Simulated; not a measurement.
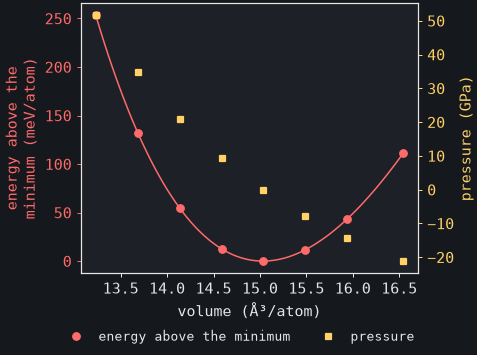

Figure. Energy above the minimum and pressure against volume for Pt, space group Fm-3m (No. 225).

A third-order Birch–Murnaghan fit gives V0 = 15.03 Å³/atom, B0 = 287 GPa and B′ = 5.3. The energy above the minimum is 253.1 meV/atom at volume 13.233 Å³/atom and 110.9 meV/atom at 16.541 Å³/atom; the lowest computed point is at volume 15.037 Å³/atom (0.0 meV/atom), in a single well. The pressure falls from 51.58 GPa at volume 13.233 Å³/atom to −21.15 GPa at 16.541 Å³/atom, and changes sign near 15.04 Å³/atom. The solid is metallic at every point.

Method: third-order Birch-Murnaghan fit to density functional energies at scaled volumes of the given relaxed cell, shape and atoms relaxed at each volume (as far as symmetry leaves them free); energies count from the fitted minimum; plane waves with PAW datasets, Γ-centred k mesh. Level: PBEsol, no spin polarisation.

```tsv
setting	value
wave cutoff	420 eV
k mesh	18×18×18
occupations	Gaussian
smearing width	0.1 eV
```

Cell as given: a = 2.771 Å, b = 2.771 Å, c = 2.771 Å, α = 60.00°, β = 60.00°, γ = 60.00°; 1 atom.

Wall-clock times, where recorded: PBEsol single point (7 runs), 1.6 to 2.2 s each on one thread of Arm Neoverse V2; PBEsol cell relaxation, 9.9 s on one thread of Arm Neoverse V1. This isn't a like-for-like benchmark. The hosts were shared, and the program was a development build.
